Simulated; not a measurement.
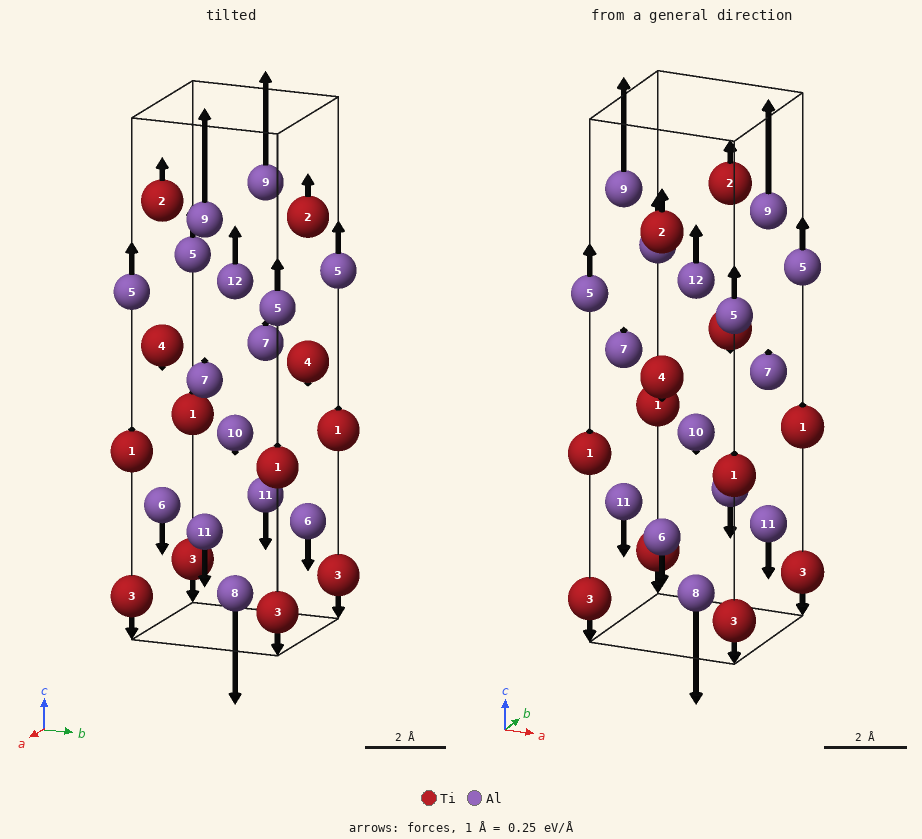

Structure drawing (spheres-only), viewed slightly off an axis and from a general direction. Atoms at the boundary of the simulation cell (the box) are drawn once for each face, edge or corner they touch. The arrows are the computed forces on the atoms.

System: TiAl$_{2}$. The calculation used DFT PBEsol, scalar-relativistic, plane waves, PAW, with plane waves up to 420 eV, 12×12×4 k-mesh, Gaussian smearing of 0.15 eV, no spin polarisation.

Q: Are the atoms in equilibrium?

A: No. The atoms still feel forces of up to about 0.62 eV/Å, far above a usual threshold of 0.01 to 0.03 eV/Å.

Q: Which atom is furthest from force balance?

A: Al8 and Al9, about 0.62 eV/Å.

The structure was taken from a structure as deposited in the Crystallography Open Database. The crystal was then opened or pressed together across a cut. A calculation with the program used it as input.

The PBEsol single point behind this (12 atoms in its input) needed 37 s on 2 threads of Arm Neoverse V2, with a peak memory of 1.2 GiB. The host was shared, and the program was a development build.
